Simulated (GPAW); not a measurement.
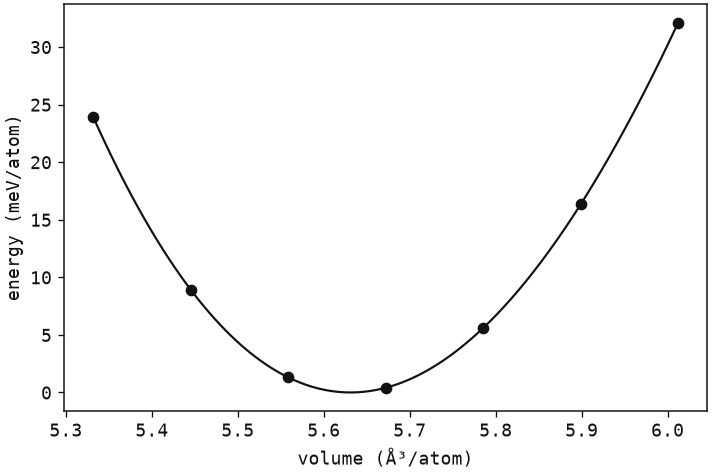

Plotted: energy against volume.

Calculation (GPAW 26.7.0): PAW DFT in plane waves, on a grid or in atomic orbitals, no spin polarisation; energies at scaled volumes of the given cell, shape and fractions fixed, counted from the fit's minimum, third-order Birch-Murnaghan fit. Level: PBE with D3(BJ).

Q: For which of these solids was it computed?
A. SnTe, Fm-3m (No. 225)
B. C, Fd-3m (No. 227)
C. Ge, Fd-3m (No. 227)

A: B, C: energy from 0.41 meV/atom to 32.11 meV/atom, V0 5.631 Å³/atom, B0 442 GPa. The others give: Ge, energy from 0.19 meV/atom to 39.23 meV/atom, V0 23.24 Å³/atom, B0 62.8 GPa; SnTe, energy from 0.00 meV/atom to 16.76 meV/atom, V0 31.21 Å³/atom, B0 45.4 GPa.

Timing: 3 timed runs behind this (PBE+D3(BJ) equation of state; inputs of 2 atoms) took 30 to 82 s of wall time each, on one thread of various Intel Xeon processors. The hosts were shared with other jobs, which can slow a run.
